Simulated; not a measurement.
# HfTe2: single-point calculation (part 1 of 2)

The run: single-point calculation of HfTe2 (slab, 6 atoms in the cell). Method and program: DFT PBE+D3(BJ), spin-orbit coupling, plane waves, PAW.

The structure derives from a Materials Project entry.

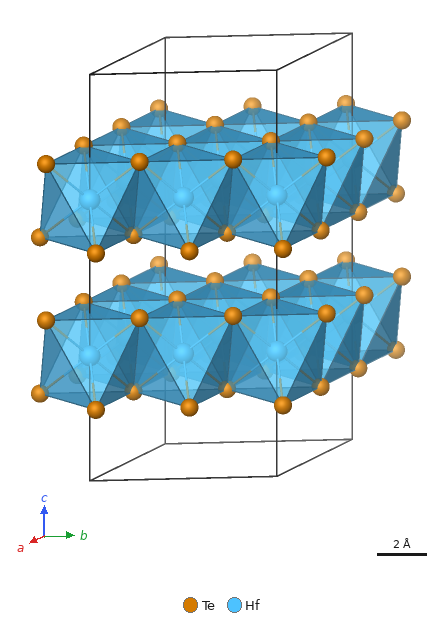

Fig. 1: The structure (polyhedral view of the 2 × 2 repeat of the cell, with the vacuum cut short, seen slightly off an axis; polyhedra are completed across the faces of the cell).

Key numbers:

```csv
quantity,value
outcome,converged
electrons treated,116
free energy,−59417.8251 eV
"work function, top face",4.67 eV
"work function, bottom face",4.67 eV
Fermi energy,−4.668 eV
gap on the k-point mesh,none (metallic)
net moment of the cell,0.00 μB
integrated absolute moment,0.00 μB
work function (upper face),4.67 eV
hardware,"2 threads of Arm Neoverse V1, 24 GiB of memory available, shared host"
wall time,13 min (CPU time 26 min)
peak memory,4.3 GiB
```

The program warns: the exchange-correlation potential is rough where the density is thin.

Input file:
```yaml
crystal:
  lattice:
    - [3.8954301587, 0.0, 0.0]
    - [-1.9477150794, 3.3735414761, 0.0]
    - [0.0, 0.0, 46.3048844695]
  atoms:
    - { symbol: Te, position: [0.6666666667, 0.3333333333, 0.3897127978] }
    - { symbol: Hf, position: [0.0, 0.0, 0.4286063149] }
    - { symbol: Te, position: [0.3333333333, 0.6666666667, 0.4672443352] }
    - { symbol: Te, position: [0.6666666667, 0.3333333333, 0.5327556648] }
    - { symbol: Hf, position: [0.0, 0.0, 0.5713936851] }
    - { symbol: Te, position: [0.3333333333, 0.6666666667, 0.6102872022] }
  periodic: [true, true, false]
basis:
  ecutwfc: 420
kpoints:
  mp_grid: { grid: [12, 12, 1] }
  band_path:
    path:
      - [0.0, 0.0, 0.0]
      - [0.05, 0.0, 0.0]
      - [0.1, 0.0, 0.0]
      - [0.15, 0.0, 0.0]
      - [0.2, 0.0, 0.0]
      - [0.25, 0.0, 0.0]
      - [0.3, 0.0, 0.0]
      - [0.35, 0.0, 0.0]
      - [0.4, 0.0, 0.0]
      - [0.45, 0.0, 0.0]
      - [0.5, 0.0, 0.0]
      - [0.4833333333, 0.0333333333, 0.0]
      - [0.4666666667, 0.0666666667, 0.0]
      - [0.45, 0.1, 0.0]
      - [0.4333333333, 0.1333333333, 0.0]
      - [0.4166666667, 0.1666666667, 0.0]
      - [0.4, 0.2, 0.0]
      - [0.3833333333, 0.2333333333, 0.0]
      - [0.3666666667, 0.2666666667, 0.0]
      - [0.35, 0.3, 0.0]
      - [0.3333333333, 0.3333333333, 0.0]
      - [0.3, 0.3, 0.0]
      - [0.2666666667, 0.2666666667, 0.0]
      - [0.2333333333, 0.2333333333, 0.0]
      - [0.2, 0.2, 0.0]
      - [0.1666666667, 0.1666666667, 0.0]
      - [0.1333333333, 0.1333333333, 0.0]
      - [0.1, 0.1, 0.0]
      - [0.0666666667, 0.0666666667, 0.0]
      - [0.0333333333, 0.0333333333, 0.0]
      - [0.0, -0.5, 0.0]
    npoints: 1
hamiltonian:
  xc: pbe
  dispersion: d3bj
scf:
  occupations: { method: gaussian, width: 0.1 }
  n_extra_bands: 12
output:
  eigenvalues: true
  write_density: true
  write_potential: true
  elf: true
  volumetric_format: npy
magnetization:
  noncollinear: true
  spin_orbit: true
```

Launch command:
```bash
dft run input.yaml --threads 2 --pin off --max-ram 5120MiB --backend cpu --events-out ev --progress --plain --runs-dir out
```

What the program printed:
```
scf.n_extra_bands = 12 over 116 filled bands (N_el = 116.0): the run solves 128 bands
Engine: dft, aarch64-unknown-linux-gnu
Pseudopotentials: kind: paw_fr
Pseudopotential: Te, paw_fr, valence charge 16, recommended cutoff 420 eV (normal), Te.paw#standard-fr
Pseudopotential: Hf, paw_fr, valence charge 26, recommended cutoff 420 eV (normal), Hf.paw#standard-fr
Functional definition: PBE
  parameter kappa = 0.804
  parameter beta = 0.06672455060314922
  exchange = pbe_x(kappa = kappa, mu = beta*pi^2/3)
  correlation = pbe_c(beta = beta)
non-collinear run that drives no moment, with spin-orbit: no starting moment large enough to seed its density (crystal.atoms[].spin), no starting occupations that ask for one, no magnetisation constraint and no magnetic field, so the semilocal B_xc is pinned to zero
Crystal: 6 atoms, lattice volume = 608.511 Å³
Basis set: ecut = 420 eV, 12083 PW (Γ)
Bands: 128, of which v1, the nominal top of the filled ones, is band 116 counted from 1 (115 counted from 0)
Symmetry: 12 space group operations + 12 with time reversal
Magnetic group: BNS 164.86 (UNI 1316), of the structure as read, at distance tolerance 8.5e-5 Å
k-points: 19 of 144
Projection manifold: j_resolved (fully-relativistic pseudo-atomic orbitals)
Non-local potential: Te, projectors of the file, l = 0: 2, l = 1: 4, l = 2: 4, l = 3: 4
Non-local potential: Hf, projectors of the file, l = 0: 3, l = 1: 4, l = 2: 4, l = 3: 6
PAW form: soft (Blöchl's): semilocal exchange-correlation on the pseudo side does not see the compensation charge
PAW one-centre angular grid: Te, 590 points (default); XC on 64 Gauss nodes
PAW one-centre angular grid: Hf, 590 points (default); XC on 64 Gauss nodes
Initial density: superposition of atomic densities (neutral atoms: chi_scale 0, normalization atom)
Initial wavefunctions: pseudopotential atomic-orbital guess
Functional: x = pbe(κ = 0.804, μ = 0.2195149727645171), c = pbe(β = 0.06672455060314922)
iter 1 solved again at ethr=1.67e-3 eV; its pass at ethr=3.10e-3 eV (dr2=1.93e0 eV) is discarded
SCF iter   1: F=—  HF=-59418.290786 eV  |F-HF|=—  |Δ(HF+E_count)|=         —  Δρ=1.52e-2  dr2=1.91e0  dr2_m=0.00e0 (ungated)  ethr=1.67e-3  |M|=0.00e0 ∫|m|=0.00e0 μB  |m|>n=0.0e0 m-floor=0.0e0 τ_xc=0.0e0  β_m=1.00  ⟨swp⟩=1.6  Hψ=9252  notcnv=0
preconditioner: auto → LDOS  [insulator: Δε(μ)=0.111 eV  Ē_g=9.928 eV  σ=0.100 eV  W_gap=0.56  n_scr=108 (ndim 8)  ℏωp=11.7 eV  f_vac=0.696  D(μ)=1.52/eV (n_scr^D=8)  ε∞_Penn≈2.4  β→1.0]
spin=Noncollinear: LDOS preconditioning applied to the charge; magnetization (m_x, m_y, m_z) channels mix plain (no charge-response kernel on spin).
SCF iter   2: F=—  HF=-59418.197426 eV  |F-HF|=—  |Δ(HF+E_count)|=   9.34e-2  Δρ=9.39e-3  dr2=1.08e0  dr2_m=0.00e0 (ungated)  ethr=1.65e-3  |M|=0.00e0 ∫|m|=0.00e0 μB  |m|>n=0.0e0 m-floor=0.0e0 τ_xc=0.0e0  β_m=0.83  ⟨swp⟩=4.6  Hψ=2956  notcnv=0
SCF iter   3: F=—  HF=-59417.881025 eV  |F-HF|=—  |Δ(HF+E_count)|=   3.16e-1  Δρ=3.41e-3  dr2=2.00e-1  dr2_m=0.00e0 (ungated)  ethr=9.31e-4  |M|=0.00e0 ∫|m|=0.00e0 μB  |m|>n=0.0e0 m-floor=0.0e0 τ_xc=0.0e0  β_m=0.69  ⟨swp⟩=4.1  Hψ=3195  notcnv=0  defer=4
SCF iter   4: F=—  HF=-59417.825790 eV  |F-HF|=—  |Δ(HF+E_count)|=   5.52e-2  Δρ=1.14e-3  dr2=1.04e-2  dr2_m=0.00e0 (ungated)  ethr=1.73e-4  |M|=0.00e0 ∫|m|=0.00e0 μB  |m|>n=0.0e0 m-floor=0.0e0 τ_xc=0.0e0  β_m=0.68  ⟨swp⟩=3.2  Hψ=2951  notcnv=0  defer=56
SCF iter   5: F=—  HF=-59417.824898 eV  |F-HF|=—  |Δ(HF+E_count)|=   8.92e-4  Δρ=2.59e-4  dr2=6.28e-4  dr2_m=0.00e0 (ungated)  ethr=8.96e-6  |M|=0.00e0 ∫|m|=0.00e0 μB  |m|>n=0.0e0 m-floor=0.0e0 τ_xc=0.0e0  β_m=0.66  ⟨swp⟩=2.6  Hψ=2391  notcnv=0  defer=56
SCF iter   6: F=—  HF=-59417.824963 eV  |F-HF|=—  |Δ(HF+E_count)|=   6.46e-5  Δρ=7.53e-5  dr2=4.11e-5  dr2_m=0.00e0 (ungated)  ethr=5.42e-7  |M|=0.00e0 ∫|m|=0.00e0 μB  |m|>n=0.0e0 m-floor=0.0e0 τ_xc=0.0e0  β_m=0.63  ⟨swp⟩=3.7  Hψ=2522  notcnv=0  defer=56
SCF iter   7: F=—  HF=-59417.825078 eV  |F-HF|=—  |Δ(HF+E_count)|=   1.15e-4  Δρ=2.26e-5  dr2=2.37e-6  dr2_m=0.00e0 (ungated)  ethr=3.54e-8  |M|=0.00e0 ∫|m|=0.00e0 μB  |m|>n=0.0e0 m-floor=0.0e0 τ_xc=0.0e0  β_m=0.68  ⟨swp⟩=3.2  Hψ=2497  notcnv=0  defer=56
SCF iter   8: F=—  HF=-59417.825082 eV  |F-HF|=—  |Δ(HF+E_count)|=   4.10e-6  Δρ=5.95e-6  dr2=2.15e-7  dr2_m=0.00e0 (ungated)  ethr=2.04e-9  |M|=0.00e0 ∫|m|=0.00e0 μB  |m|>n=0.0e0 m-floor=0.0e0 τ_xc=0.0e0  β_m=0.61  ⟨swp⟩=3.8  Hψ=3108  notcnv=0  defer=60
SCF iter   9: F=-59417.825082 eV  HF=-59417.825082 eV  |F-HF|=7.84e-9  |Δ(HF+E_count)|=   1.87e-7  Δρ=2.12e-6  dr2=5.28e-8  dr2_m=0.00e0 (ungated)  ethr=8.62e-11  |M|=0.00e0 ∫|m|=0.00e0 μB  |m|>n=0.0e0 m-floor=0.0e0 τ_xc=0.0e0  ⟨swp⟩=12.7  Hψ=6651  notcnv=0
SCF 1 converged in 9 iterations: F = -59417.825082 eV  dr2 = 5.28e-8
  greatest PAW one-centre occupation: 0.998 electrons in one spin orbital (limit 2), on the Hf atom at site 4 (counted from 0), in its partial waves of l = 0
```

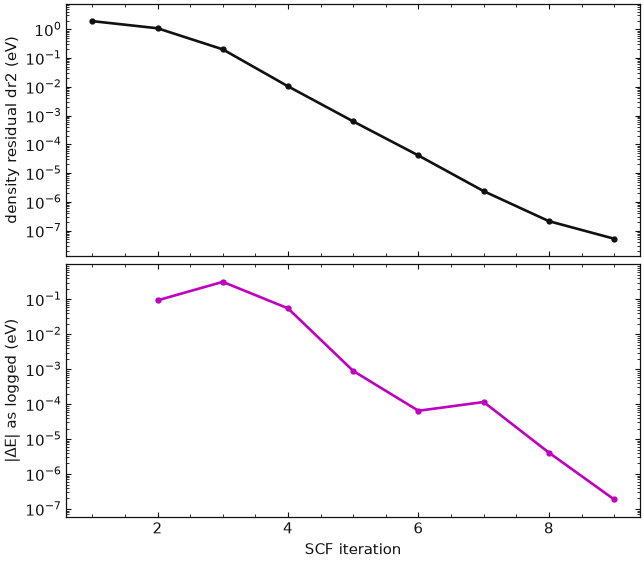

Fig. 2: Convergence of the self-consistent field: density residual dr2 and size of the energy change against the SCF iteration. The residual falls at every step.

```
NSCF: frozen V_eff on 31 k-points
WARN: The output density's exchange-correlation potential varies sharply where the density is thin. Do not read a vacuum level from v_tot or v_xc, or from such a field of the output density. On a cell that repeats whose density bears no net charge and no dipole along the vacuum's axis use v_es (v_loc + v_h of the components); under efield.dipole_correction with no amplitude use v_es + v_field, which holds any external_charges[].barrier, or the levels of the report's work_function block, which leave it out; under a non-zero efield.amplitude the vacuum is tilted and has no level; on a cell that repeats and bears such a dipole with no correction it is tilted too, and efield.dipole_correction with no amplitude gives each side of its ramp a level where efield: is served; in a cell that repeats whose density bears a net charge (total_charge, or a fill off its count) it is curved and has none; of a slab under crystal.periodic whose density bears no net charge use v_es, which has a level on each side, short of where the two are joined; of another it falls or rises all the way out and has none; of a slab beside external_charges read slab_vacuum_level instead, which it has where they leave it neutral. The grid or the basis barely resolves most such structure, and the values can differ between equally converged runs; as a rule a tighter scf.convergence.dr2_threshold does not remove it. Where the density itself ripples (under the LDA too) a higher basis.ecutwfc lessens it. The files hold the spikes' plane waves up to the density's cutoff. Files: v_tot_of_output_density and the like, and their columns of v_z.tsv (output.write_potential); v_xc_of_output_density and the like, and their columns of v_comp_z.tsv (output.write_potential_components). Measured: with its Gaussian average of σ = 0.25 Å subtracted twice, the exchange-correlation potential is over 0.1 eV at 2834 of the grid points where the equally averaged density (valence and model cores) is under 1e-3 e/Å³, and 2.77 eV at the most among them, at an averaged density of 4.6e-4 e/Å³. The input density's (outcome.potential() and, of a run that writes arrays, v_tot and v_xc) is over 0.1 eV, so measured, at 2946 points of its own thin density, 2.77 eV at the most. See output.write_potential in the manual, Limitations
SCF converged after 9 iterations
Magnetization: |M| = 0.0000 μB,  M = (+0.0000, +0.0000, +0.0000) μB
Absolute magnetization: 0.0000 μB (∫|m|)
  site 0: m = (+0.0000, +0.0000, +0.0000) μB, |m| = 0.0000 μB  (R = 1.19 Å)
  site 1: m = (+0.0000, +0.0000, +0.0000) μB, |m| = 0.0000 μB  (R = 1.19 Å)
  site 2: m = (+0.0000, +0.0000, +0.0000) μB, |m| = 0.0000 μB  (R = 1.19 Å)
  site 3: m = (+0.0000, +0.0000, +0.0000) μB, |m| = 0.0000 μB  (R = 1.19 Å)
  site 4: m = (+0.0000, +0.0000, +0.0000) μB, |m| = 0.0000 μB  (R = 1.19 Å)
  site 5: m = (+0.0000, +0.0000, +0.0000) μB, |m| = 0.0000 μB  (R = 1.19 Å)
Free energy (F): -59417.825082 eV
Harris-Foulkes:  -59417.825082 eV  (|F-HF|=7.84e-9)
Internal energy: -59417.816855 eV  (E = F + TS)
E sigma→0 (E₀):  -59417.820969 eV
Entropy (-TS):   -0.008227 eV (-1.371 meV/atom)
Fermi energy:    -4.667814 eV
--- Per-component energies (eV) ---
  E_band       = -3136.311129
  E_kinetic    = 1567.082380
  E_local      = -707048.538776  (includes V_loc(G=0)·N_el)
  E_nonlocal   = -3729.691480
  E_hartree    = 352846.764689
  E_xc         = -1096.290062
  E_vxc        = -948.264669  (∫ρ·V_xc dr)
  E_paw        = -32552.390828  (= ΣΔE_a)
  E_vpaw       = 1329.637981  (= ΣTr[D̂ρ^β])
  E_aug_tail   = -0.000797  (compensation charges beyond the density's cutoff)
  E_ewald      = 330597.502729
  E_disp       = -2.254709  (pairwise vdW)
  E_smearing   = -0.008227  (= −TS)
  E_closure    = 0.000000  (closes the sum)
  Σ components = -59417.825082   (vs F -59417.825082, Δ=0.00e0)
--- Band table (eV; the first three rows and the last of 19) ---
```
